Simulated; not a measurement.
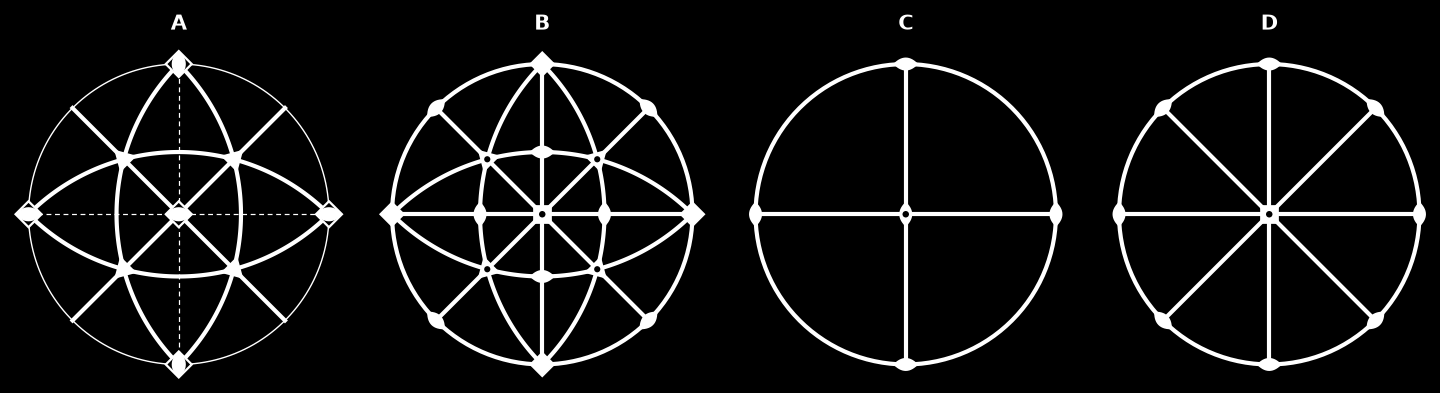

Stereographic projection: heavy lines are mirror planes (a heavy rim: a mirror in the plane of the page); lens, triangle, square and hexagon are 2-, 3-, 4- and 6-fold axes, a lens in an open square is −4, a triangle in an open hexagon −6; thin dashed diameters join the ends of axes that lie in the page; a small open circle marks inversion. Each shows the symmetry elements. The c axis points at the viewer. Computed from the symmetry of the structures below (computed or model cells, partly hypothetical).

**Match each stereogram to its crystal.**
1. Ti, No. 227, Fd-3m, origin choice 1
2. Ti2O, No. 72, Ibam
3. InSb, P4/mmm (No. 123)
4. SiC, F-43m, No. 216

A is 4 (point group -43m); B is 1 (point group m-3m); C is 2 (point group mmm); D is 3 (point group 4/mmm).

Timing: 4 timed runs behind this (inputs of 2 to 6 atoms) needed 2.1 s to 5 min of wall time each, on one thread of Arm Neoverse V1 (where recorded). Some hosts were shared with other jobs. The program was a development build.
